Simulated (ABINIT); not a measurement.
## Geometry relaxation, with input and output: LuAs (part 1 of 3)

The run: geometry relaxation of LuAs (Fm-3m, 2 atoms in the cell). Method and program: Kohn-Sham DFT of a periodic cell, LDA, JTH PAW LDA v2.0, no spin polarisation (ABINIT 10.8.3).

The structure derives from a Materials Project entry.

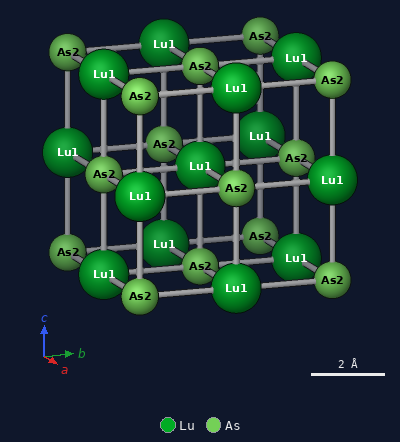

Figure 1. The starting structure (ball-and-stick view of the cell 4 times as large as that of the calculation, set on its symmetry axes, seen slightly off an axis; atoms are numbered from 1 in the order of the input). An atom can appear more than once, as a periodic image. Near neighbours in the periodic cell (some may lie outside the picture): Lu has 6 As at 2.84 Å; As has 6 Lu at 2.84 Å.

Summary:

| quantity | value |
| --- | --- |
| outcome | converged |
| space group (tolerance 0.01 Å) | Fm-3m (225) |
| electrons treated | 40 |
| free energy | −10676.9969 eV |
| Fermi energy | 6.844 eV |
| gap on the k-point mesh | none (metallic) |
| pressure | 0.00 GPa |
| final volume | 42.77 Å³ |
| largest force (length of the vector) at the end | under 0.001 eV/Å |
| final cell | a = 3.925 Å, b = 3.925 Å, c = 3.925 Å, α = 60.00°, β = 60.00°, γ = 60.00° |
| hardware | 4 threads of AMD EPYC (Zen 5), 32 GiB of memory available, shared host |
| wall time | 36 s (CPU time 2.4 min) |
| peak memory | 0.64 GiB |

Input file:
```
# Pseudopotentials
pp_dirpath "./"
pseudos "Lu.LDA_PW-JTH.xml, As.LDA_PW-JTH.xml"

# Structure
acell 3*1.0 Angstrom
rprim
     0.0000000000     2.8381907470     2.8381907470
     2.8381907470     0.0000000000     2.8381907470
     2.8381907470     2.8381907470     0.0000000000
ntypat 2
znucl 71 33
natom 2
typat 1 2
chkprim 0
chksymtnons 0
tolsym 1.0e-6
xred
            1/2            1/2            1/2
            0.0            0.0            0.0

# Plane-wave basis
ecut 23.0
pawecutdg 45.0
ecutsm 0.5

# k points
kptopt 1
ngkpt 6 6 6
nshiftk 1
shiftk 0.0 0.0 0.0

# Exchange and correlation
ixc 7

# Bands and occupations
nband 24
occopt 3
tsmear 0.00183747

# SCF cycle
nstep 80
tolvrs 1.0e-10

# Output
iomode 3
prteig 0
prtebands 0
prtwf 0
prtden 0

# Relaxation
ionmov 2
optcell 2
ntime 50
tolmxf 2.0e-5
dilatmx 1.08
```

Run as:
```bash
mpirun --bind-to none -np 4 abinit run.abi > log 2>&1
```

What the program printed:
```
.Version 10.8.3 of ABINIT
 Symmetries : space group Fm -3 m (#225); Bravais cF (face-center cubic)
================================================================================
 Values of the parameters that define the memory need of the present run
     intxc =       0    ionmov =       2      iscf =      17    lmnmax =      32
     lnmax =       8     mgfft =      36  mpssoang =       4    mqgrid =    3001
     natom =       2  nloc_mem =       2    nspden =       1   nspinor =       1
    nsppol =       1      nsym =      48    n1xccc =       1    ntypat =       2
    occopt =       3   xclevel =       1
       mpw =        2063          nfft =       46656          nkpt =          16
Pmy_natom=         1
 PAW method is used; the additional fine FFT grid is defined by:
   mgfftf=        50    nfftf =    125000
================================================================================
================================================================================

--------------------------------------------------------------------------------
------------- Echo of variables that govern the present computation ------------
--------------------------------------------------------------------------------
 -outvars: echo values of preprocessed input variables --------
            acell      1.8897261259E+00  1.8897261259E+00  1.8897261259E+00 Bohr
              amu      1.74967000E+02  7.49215900E+01
          chkprim           0
      chksymtnons           0
          dilatmx      1.08000000E+00
             ecut      2.30000000E+01 Hartree
           ecutsm      5.00000000E-01 Hartree
           ionmov           2
              ixc           7
         kptrlatt        6    0    0      0    6    0      0    0    6
          kptrlen      4.55099853E+01
            natom           2
            nband          24
            ngfft          36      36      36
          ngfftdg          50      50      50
             nkpt          16
            nstep          80
             nsym          48
            ntime          50
           ntypat           2
           occopt           3
          optcell           2
        pawecutdg      4.50000000E+01 Hartree
           prtden           0
        prtebands           0
           prteig           0
            prtwf           0
            rprim      0.0000000000E+00  2.8381907470E+00  2.8381907470E+00
                       2.8381907470E+00  0.0000000000E+00  2.8381907470E+00
                       2.8381907470E+00  2.8381907470E+00  0.0000000000E+00
          spgroup         225
           tolmxf      2.00000000E-05
           tolsym      1.00000000E-06
           tolvrs      1.00000000E-10
           tsmear      1.83747000E-03 Hartree
            typat      1  2
           useylm           1
           xangst      2.8381907470E+00  2.8381907470E+00  2.8381907470E+00
                       0.0000000000E+00  0.0000000000E+00  0.0000000000E+00
            xcart      5.3634032049E+00  5.3634032049E+00  5.3634032049E+00
                       0.0000000000E+00  0.0000000000E+00  0.0000000000E+00
             xred      5.0000000000E-01  5.0000000000E-01  5.0000000000E-01
                       0.0000000000E+00  0.0000000000E+00  0.0000000000E+00
            znucl       71.00000   33.00000

================================================================================

 chkinp: Checking input parameters for consistency.

================================================================================
== DATASET  1 ==================================================================

--- !DatasetInfo
iteration_state: {dtset: 1, }
dimensions: {natom: 2, nkpt: 16, mband: 24, nsppol: 1, nspinor: 1, nspden: 1, mpw: 2063, }
cutoff_energies: {ecut:  23.0, pawecutdg:  45.0, }
electrons: {nelect:   4.00000000E+01, charge:   0.00000000E+00, occopt:   3.00000000E+00, tsmear:   1.83747000E-03, }
meta: {optdriver: 0, ionmov: 2, optcell: 2, iscf: 17, paral_kgb: 0, }
...

 Exchange-correlation functional for the present dataset will be:
  LDA: Perdew-Wang 92 LSD fit to Ceperley-Alder data - ixc=7
  J.P.Perdew and Y.Wang, PRB 45, 13244 (1992)

 Real(R)+Recip(G) space primitive vectors, cartesian coordinates (Bohr,Bohr^-1):
 R(1)=  0.0000000  5.3634032  5.3634032  G(1)= -0.0932244  0.0932244  0.0932244
 R(2)=  5.3634032  0.0000000  5.3634032  G(2)=  0.0932244 -0.0932244  0.0932244
 R(3)=  5.3634032  5.3634032  0.0000000  G(3)=  0.0932244  0.0932244 -0.0932244
 Unit cell volume ucvol=  3.0856832E+02 bohr^3
 Angles (23,13,12)=  6.00000000E+01  6.00000000E+01  6.00000000E+01 degrees

 Coarse grid specifications (used for wave-functions):

 getcut: wavevector=  0.0000  0.0000  0.0000  ngfft=  36  36  36
         ecut(hartree)=     26.827   => boxcut(ratio)=   2.03561

 Fine grid specifications (used for densities):

 getcut: wavevector=  0.0000  0.0000  0.0000  ngfft=  50  50  50
         ecut(hartree)=     52.488   => boxcut(ratio)=   2.02206

--- Pseudopotential description ------------------------------------------------
- pspini: atom type   1  psp file is ./Lu.LDA_PW-JTH.xml
 Pseudopotential format is: paw10
 basis_size (lnmax)=  8 (lmn_size= 32), orbitals=   0   0   1   1   2   2   3   3
 Spheres core radius: rc_sph= 2.50723334
 Shapefunction is SIN type: shapef(r)=[sin(pi*r/rshp)/(pi*r/rshp)]**2
 Radius for shape functions =  2.31030136
 Compensation charge density is not taken into account in XC energy/potential

- pspini: atom type   2  psp file is ./As.LDA_PW-JTH.xml
 Pseudopotential format is: paw10
 basis_size (lnmax)=  6 (lmn_size= 18), orbitals=   0   0   1   1   2   2
 Spheres core radius: rc_sph= 2.10391912
 Shapefunction is BESSEL type: shapef(r,l)=aa(1,l)*jl(q(1,l)*r)+aa(2,l)*jl(q(2,l)*r)
 Radius for shape functions =  1.70360438
 Compensation charge density is not taken into account in XC energy/potential

   3.84346323E+03                                ecore*ucvol(ha*bohr**3)
--------------------------------------------------------------------------------

================================================================================

=== [ionmov= 2] Broyden-Fletcher-Goldfarb-Shanno method (forces)
================================================================================

--- Iteration: ( 1/50) Internal Cycle: (1/1)
--------------------------------------------------------------------------------

---SELF-CONSISTENT-FIELD CONVERGENCE--------------------------------------------

--- !BeginCycle
iteration_state: {dtset: 1, itime: 1, icycle: 1, }
solver: {iscf: 17, nstep: 80, nline: 4, wfoptalg: 10, }
tolerances: {tolvrs: 1.00E-10, }
...

     iter   Etot(hartree)      deltaE(h)  residm     nres2
 ETOT  1  -383.20620362977    -3.832E+02 3.654E+01 1.087E+02
 ETOT  2  -392.68222877813    -9.476E+00 2.855E+00 2.232E+02
 ETOT  3  -392.33113541151     3.511E-01 1.624E+01 1.165E+02
 ETOT  4  -392.39352938584    -6.239E-02 1.366E+00 1.553E+01
 ETOT  5  -392.39048440296     3.045E-03 4.193E-01 1.033E+01
 ETOT  6  -392.37413725486     1.635E-02 1.099E-01 1.209E+00
 ETOT  7  -392.37203569818     2.102E-03 3.236E-02 2.041E-01
 ETOT  8  -392.37005128234     1.984E-03 8.555E-03 2.790E-02
 ETOT  9  -392.37058441220    -5.331E-04 2.184E-03 1.697E-02
 ETOT 10  -392.37076092895    -1.765E-04 1.725E-03 4.463E-02
 ETOT 11  -392.37050840107     2.525E-04 3.388E-03 5.915E-03
 ETOT 12  -392.37052820422    -1.980E-05 1.303E-03 4.494E-04
 ETOT 13  -392.37052937484    -1.171E-06 4.122E-04 6.222E-04
 ETOT 14  -392.37052983830    -4.635E-07 1.100E-03 6.852E-04
 ETOT 15  -392.37052870104     1.137E-06 3.957E-04 2.932E-04
 ETOT 16  -392.37052849968     2.014E-07 1.279E-03 2.162E-04
 ETOT 17  -392.37052784020     6.595E-07 1.730E-04 2.090E-05
 ETOT 18  -392.37052799870    -1.585E-07 3.636E-04 1.361E-06
 ETOT 19  -392.37052800647    -7.775E-09 1.026E-04 2.773E-07
 ETOT 20  -392.37052800560     8.703E-10 1.538E-04 2.765E-07
 ETOT 21  -392.37052800478     8.230E-10 4.621E-05 2.969E-08
 ETOT 22  -392.37052800506    -2.804E-10 6.254E-05 1.423E-08
 ETOT 23  -392.37052800518    -1.213E-10 2.298E-05 5.622E-10
 ETOT 24  -392.37052800532    -1.371E-10 2.512E-05 7.737E-10
 ETOT 25  -392.37052800533    -1.728E-11 3.693E-05 3.398E-11

 At SCF step   25       nres2   =  3.40E-11 < tolvrs=  1.00E-10 =>converged.

 Cartesian components of stress tensor (hartree/bohr^3)
  sigma(1 1)=  1.79206500E-04  sigma(3 2)=  0.00000000E+00
  sigma(2 2)=  1.79206500E-04  sigma(3 1)=  0.00000000E+00
  sigma(3 3)=  1.79206500E-04  sigma(2 1)=  0.00000000E+00

--- !ResultsGS
iteration_state: {dtset: 1, itime: 1, icycle: 1, }
comment   : Summary of ground state results
lattice_vectors:
- [  0.0000000,   5.3634032,   5.3634032, ]
- [  5.3634032,   0.0000000,   5.3634032, ]
- [  5.3634032,   5.3634032,   0.0000000, ]
lattice_lengths: [   7.58500,    7.58500,    7.58500, ]
lattice_angles: [ 60.000,  60.000,  60.000, ] # degrees, (23, 13, 12)
lattice_volume:   3.0856832E+02
convergence: {deltae: -1.728E-11, res2:  3.398E-11, residm:  3.693E-05, diffor: null, }
etotal    :  -3.92370528E+02
entropy   :   0.00000000E+00
fermie    :   2.29907853E-01
cartesian_stress_tensor: # hartree/bohr^3
- [  1.79206500E-04,   0.00000000E+00,   0.00000000E+00, ]
- [  0.00000000E+00,   1.79206500E-04,   0.00000000E+00, ]
- [  0.00000000E+00,   0.00000000E+00,   1.79206500E-04, ]
pressure_GPa:  -5.2724E+00
xred      :
- [  5.0000E-01,   5.0000E-01,   5.0000E-01, Lu]
- [  0.0000E+00,   0.0000E+00,   0.0000E+00, As]
cartesian_forces: # hartree/bohr
- [ -0.00000000E+00,  -0.00000000E+00,  -0.00000000E+00, ]
- [ -0.00000000E+00,  -0.00000000E+00,  -0.00000000E+00, ]
force_length_stats: {min:   0.00000000E+00, max:   0.00000000E+00, mean:   0.00000000E+00, }
...

 Integrated electronic density in atomic spheres:
 ------------------------------------------------
 Atom  Sphere_radius  Integrated_density
    1        2.50723         22.70655422
    2        2.10392         12.76332650

---OUTPUT-----------------------------------------------------------------------

 Cartesian coordinates (xcart) [bohr]
  5.36340320491562E+00  5.36340320491562E+00  5.36340320491562E+00
  0.00000000000000E+00  0.00000000000000E+00  0.00000000000000E+00
 Reduced coordinates (xred)
  5.00000000000000E-01  5.00000000000000E-01  5.00000000000000E-01
  0.00000000000000E+00  0.00000000000000E+00  0.00000000000000E+00
 Cartesian forces (fcart) [Ha/bohr]; max,rms= 0.00000E+00 0.00000E+00 (free atoms)
 -0.00000000000000E+00 -0.00000000000000E+00 -0.00000000000000E+00
 -0.00000000000000E+00 -0.00000000000000E+00 -0.00000000000000E+00
 Gradient of E wrt nuclear positions in reduced coordinates (gred)
  0.00000000000000E+00  0.00000000000000E+00  0.00000000000000E+00
  0.00000000000000E+00  0.00000000000000E+00  0.00000000000000E+00
 Scale of Primitive Cell (acell) [bohr]
  1.88972612590778E+00  1.88972612590778E+00  1.88972612590778E+00
 Real space primitive translations (rprimd) [bohr]
  0.00000000000000E+00  5.36340320491562E+00  5.36340320491562E+00
  5.36340320491562E+00  0.00000000000000E+00  5.36340320491562E+00
  5.36340320491562E+00  5.36340320491562E+00  0.00000000000000E+00
 Unitary Cell Volume (ucvol) [Bohr^3]=  3.08568320845301E+02
 Angles (23,13,12)= [degrees]
  6.00000000000000E+01  6.00000000000000E+01  6.00000000000000E+01
 Lengths [Bohr]
  7.58499755286700E+00  7.58499755286700E+00  7.58499755286700E+00
 Stress tensor in cartesian coordinates (strten) [Ha/bohr^3]
  1.79206499678987E-04  0.00000000000000E+00  0.00000000000000E+00
  0.00000000000000E+00  1.79206499679001E-04  0.00000000000000E+00
  0.00000000000000E+00  0.00000000000000E+00  1.79206499678994E-04
 Total energy (etotal) [Ha]= -3.92370528005333E+02

--- Iteration: ( 2/50) Internal Cycle: (1/1)
--------------------------------------------------------------------------------

---SELF-CONSISTENT-FIELD CONVERGENCE--------------------------------------------

--- !BeginCycle
iteration_state: {dtset: 1, itime: 2, icycle: 1, }
solver: {iscf: 17, nstep: 80, nline: 4, wfoptalg: 10, }
tolerances: {tolvrs: 1.00E-10, }
...
```
